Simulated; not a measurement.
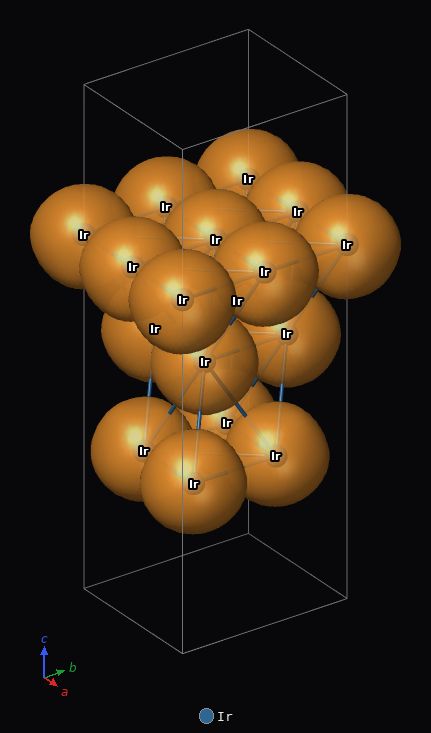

Figure. Ir (slab). Isosurface of the valence electron density at 0.6 e/Å³ (orange), seen slightly off an axis. Sticks mark near contacts.

Computed without spin polarisation.

The calculation used DFT PBE, scalar-relativistic, plane waves, PAW.

The density is the valence pseudo-density of a PAW calculation; it isn't the true density close to the nuclei.

The calculation's input:

```
crystal:
  lattice:
    - [5.473935605, 0.0, 0.0]
    - [-2.7369678025, 4.7405672926, 0.0]
    - [0.0, 0.0, 20.4694497057]
  atoms:
    - { symbol: Ir, position: [0.3333333333, 0.1666666667, 0.3908263346] }
    - { symbol: Ir, position: [0.3333333333, 0.6666666667, 0.3908263346] }
    - { symbol: Ir, position: [0.8333333333, 0.1666666667, 0.3908263346] }
    - { symbol: Ir, position: [0.8333333333, 0.6666666667, 0.3908263346] }
    - { symbol: Ir, position: [0.6666666667, 0.3333333333, 0.5] }
    - { symbol: Ir, position: [0.6666666667, 0.8333333333, 0.5] }
    - { symbol: Ir, position: [0.1666666667, 0.3333333333, 0.5] }
    - { symbol: Ir, position: [0.1666666667, 0.8333333333, 0.5] }
    - { symbol: Ir, position: [0.0, 0.5, 0.6091736654] }
    - { symbol: Ir, position: [0.0, 0.0, 0.6091736654] }
    - { symbol: Ir, position: [0.5, 0.5, 0.6091736654] }
    - { symbol: Ir, position: [0.5, 0.0, 0.6091736654] }
basis:
  ecutwfc: 420
kpoints:
  mp_grid: { grid: [4, 4, 1] }
hamiltonian:
  xc: pbe
scf:
  occupations: { method: gaussian, width: 0.1 }
output:
  forces: true
  eigenvalues: true
  write_density: true
  write_potential: true
  elf: true
  volumetric_format: npy
relax:
  adjacent_minimum: "off"
  f_tol: 0.03
  max_steps: 70
  constraints: [{ sites: [0, 1, 2, 3] }]
efield:
  axis: 3
  dipole_correction: true
  ramp_width: 0.04
```

Launched as:

```sh
dft run input.yaml --threads 4 --pin off --max-ram 10240MiB --backend cpu --events-out ev --progress --plain --runs-dir out
```

The fields are those of the relaxed geometry.

> Which contacts does the surface bridge?

At this value the density breaks into separate islands; it holds about 80 % of the electrons treated as valence (semicore included). It bridges none of the near contacts. It is pinched off along the shortest Ir–Ir (2.69 Å) and Ir–Ir (2.74 Å) contacts. On the grid the lowest density along these lines, outside the cores, is 0.47 e/Å³ (Ir–Ir, 2.69 Å) and 0.43 e/Å³ (Ir–Ir, 2.74 Å).

> Metal or insulator at this level of theory?

It has no gap at the Fermi level in this calculation.

Timing: a run of the PBE relaxation behind this (12 atoms in its input) took 36 s of wall time on 4 threads of Arm Neoverse V1, with a peak memory of 1.3 GiB. The host was shared, and the program was a development build.
